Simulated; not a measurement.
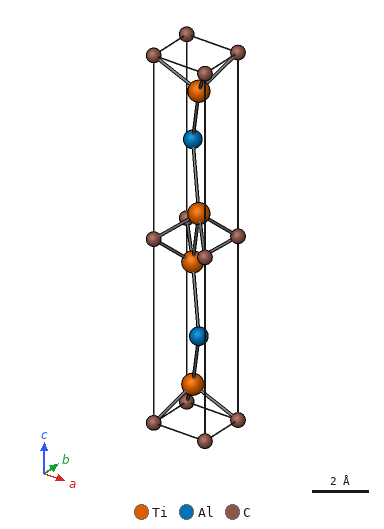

View slightly off an axis, drawn as a ball-and-stick model. The frame is the simulation cell; atoms at its boundary are shown with their periodic copies.

The run was set up as follows:
```yaml
crystal:
  lattice:
    - [3.0547420214, 0.0, 0.0]
    - [-1.5273710107, 2.6454841926, 0.0]
    - [0.0, 0.0, 13.7182337041]
  atoms:
    - { symbol: Ti, position: [0.3333333333, 0.6666666667, 0.0834562196] }
    - { symbol: Ti, position: [0.6666666667, 0.3333333333, 0.5834562196] }
    - { symbol: Ti, position: [0.6666666667, 0.3333333333, 0.9165437804] }
    - { symbol: Ti, position: [0.3333333333, 0.6666666667, 0.4165437804] }
    - { symbol: Al, position: [0.3333333333, 0.6666666667, 0.75] }
    - { symbol: Al, position: [0.6666666667, 0.3333333333, 0.25] }
    - { symbol: C, position: [0.0, 0.0, 0.0] }
    - { symbol: C, position: [0.0, 0.0, 0.5] }
basis:
  ecutwfc: 500
kpoints:
  mp_grid: { grid: [12, 12, 4] }
  band_path:
    path:
      - [[0.0, 0.0, 0.0], [0.5, 0.0, 0.0], [0.33333333, 0.33333333, 0.0], [0.0, 0.0, 0.0], [0.0, 0.0, 0.5], [0.5, 0.0, 0.5], [0.33333333, 0.33333333, 0.5], [0.0, 0.0, 0.5]]
      - [[0.5, 0.0, 0.5], [0.5, 0.0, 0.0]]
      - [[0.33333333, 0.33333333, 0.5], [0.33333333, 0.33333333, 0.0]]
    npoints: 14
hamiltonian:
  xc: r2scan
scf:
  occupations: { method: gaussian, width: 0.1 }
  n_extra_bands: 20
output:
  forces: true
  stress: true
  eigenvalues: true
  populations: true
  dos: { projected: true, de: 0.02, nscf_kmesh: { grid: [18, 18, 6] } }
  bader: true
  write_density: true
  write_potential: true
  elf: true
  volumetric_format: npy
```
Run as:
```sh
dft run input.yaml --threads 2 --pin off --max-ram 5120MiB --backend cpu --events-out ev --progress --plain --runs-dir out
```

Calculation details: unnamed code, DFT r2SCAN, scalar-relativistic, plane waves, PAW; 500 eV cutoff, the zone sampled with 12×12×4 points, Gaussian smearing of 0.1 eV, no spin polarisation.

Q: Predict the Bader charges.

A: Ti +1.45 e; Al -0.83 e; C -2.07 e.

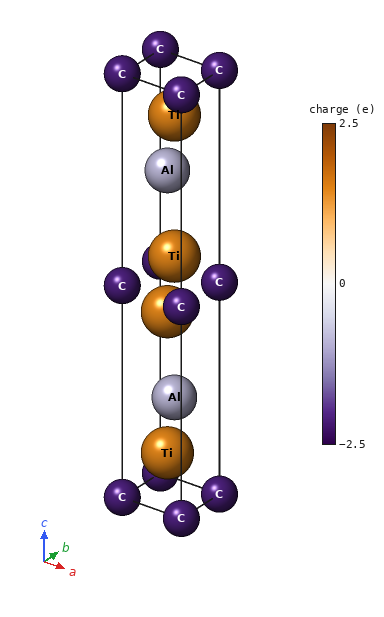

The atoms coloured by those charges.

It goes back to a structure listed in the Materials Project. Earlier steps of the study may have refined or changed the cell and positions. A calculation with the program used it as input.

Cost: a run of the r2SCAN single point behind this (8 atoms in its input) took 76 s of wall time on 2 threads of Arm Neoverse V2, with a peak memory of 1 GiB. The host was shared, and the program was a development build.
